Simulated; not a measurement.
Input

```
crystal:
  lattice:
    - [1.540698181, 0.8895225095, 4.8137698526]
    - [-1.540698181, 0.8895225095, 4.8137698526]
    - [0.0, -1.779045019, 4.8137698526]
  atoms:
    - { symbol: Ti, position: [0.24549783, 0.24549783, 0.24549783] }
    - { symbol: Ti, position: [0.75450217, 0.75450217, 0.75450217] }
    - { symbol: C, position: [0.5, 0.5, 0.5] }
basis:
  ecutwfc: 500
kpoints:
  mp_grid: { grid: [18, 18, 18] }
hamiltonian:
  xc: r2scan
scf:
  occupations: { method: gaussian, width: 0.1 }
output:
  forces: true
  stress: true
  eigenvalues: true
  write_density: true
  write_potential: true
  elf: true
  volumetric_format: npy
```

Launched as:

```sh
dft run input.yaml --threads 1 --pin off --max-ram 2560MiB --backend cpu --events-out ev --progress --plain --runs-dir out
```

Below, planes, directions and counts refer to the conventional cell (a = 3.08 Å, b = 3.08 Å, c = 14.44 Å, α = 90.00°, β = 90.00°, γ = 120.00°).

Space group R-3m; a structure from a database of computed crystals, not necessarily the ambient phase; computed without spin polarisation.

These are results of DFT r2SCAN, scalar-relativistic, plane waves, PAW, not measurements.

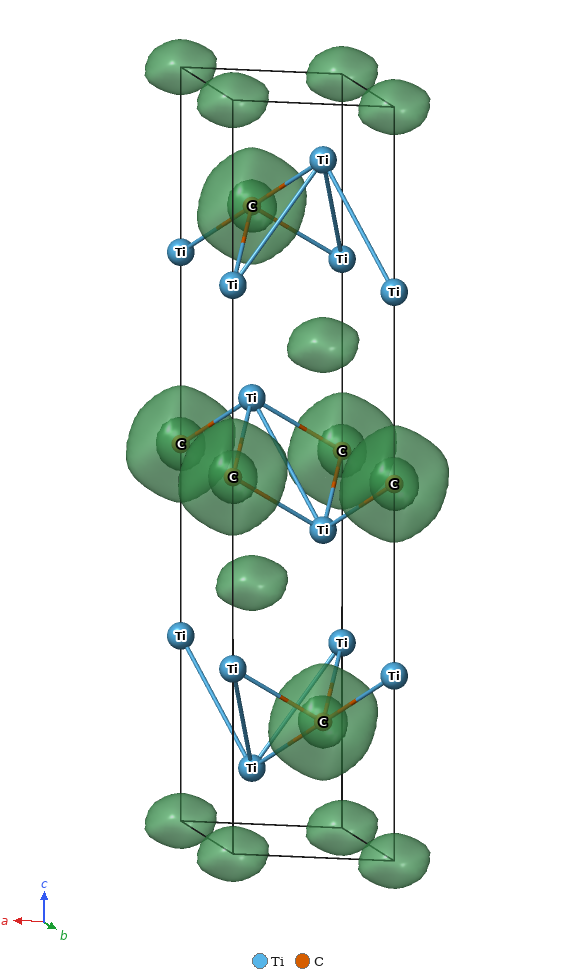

Ti₂C. Isosurface of the electron localisation function at 0.65 (green), seen at an oblique angle. Only the valence region is drawn (cores and ρ < 0.01 e/Å³ removed). Sticks mark near contacts.

In a PAW calculation such maps are meaningful between the atoms, not at the nuclei.

### Identify the bonds, lone pairs and shells in this picture.

The surface consists of three regions wrapped around C (the valence shell of each) and three pockets between the atoms, centred on no nucleus (multi-centre or interstitial), counted in one cell of 9 atoms. Any copies at cell faces, edges or corners count once.

Values along the shortest contacts:
Ti–C (2.11 Å): the ELF peaks at about 0.80 in the valence shell of C, 0.7 Å from its nucleus, and is about 0.25 at the midpoint. Ti–Ti (2.89 Å): the ELF is about 0.20 at the midpoint; no shared electron pair shows on this line.

### Does the calculation make it a metal, or give it a gap?

It has no gap at the Fermi level in this calculation.

Time and hardware: the r2SCAN single point behind this (3 atoms in its input) took 49 s of wall time on one thread of AMD EPYC 7R43 (Zen 3), with a peak memory of 0.81 GiB. The host was shared, so the time is rough. The program was a development build.
